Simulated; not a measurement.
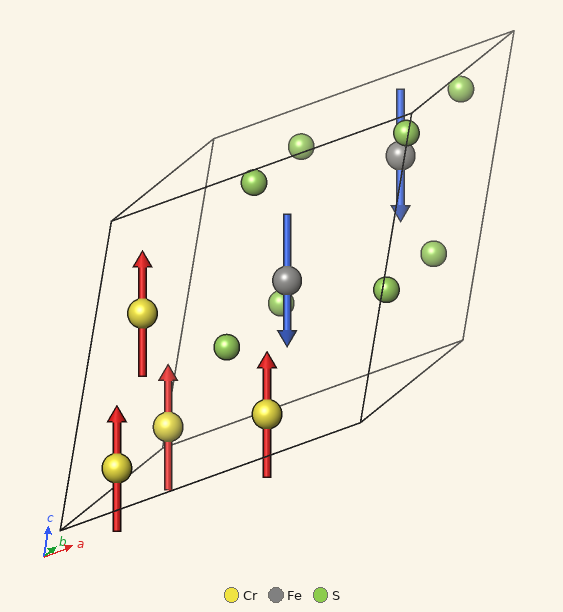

Figure: spheres-only view slightly off an axis. One simulation cell is framed, with atoms on its boundary repeated. Arrows are the site magnetic moments above 0.25 μB (those induced on non-metal atoms are left out); longer means larger, and red and blue are up and down (without spin-orbit coupling the axis itself is arbitrary).

This is the state reached for Cr2FeS4. Run with DFT PBE, scalar-relativistic, plane waves, PAW and these settings: wavefunction cutoff 420 eV, k-point mesh 8×8×8, Gaussian smearing of 0.1 eV, collinear spins.

What magnetic order is shown?

Answer. Ferrimagnetic (within this cell). Site moments: 4 Cr +2.5 μB and 2 Fe −2.9 μB. The net spin moment of the whole cell is 4.0 μB, including what lies between the atoms and on sites without an arrow.

It derives from a structure as deposited in the Crystallography Open Database. The geometry was optimised with DFT PBE, scalar-relativistic, plane waves, PAW.

The PBE cell relaxation behind this (14 atoms in its input) needed 16 min of wall time on one thread of Arm Neoverse V1, with a peak memory of 1.6 GiB. The host was shared, so the time is rough. The program was a development build.
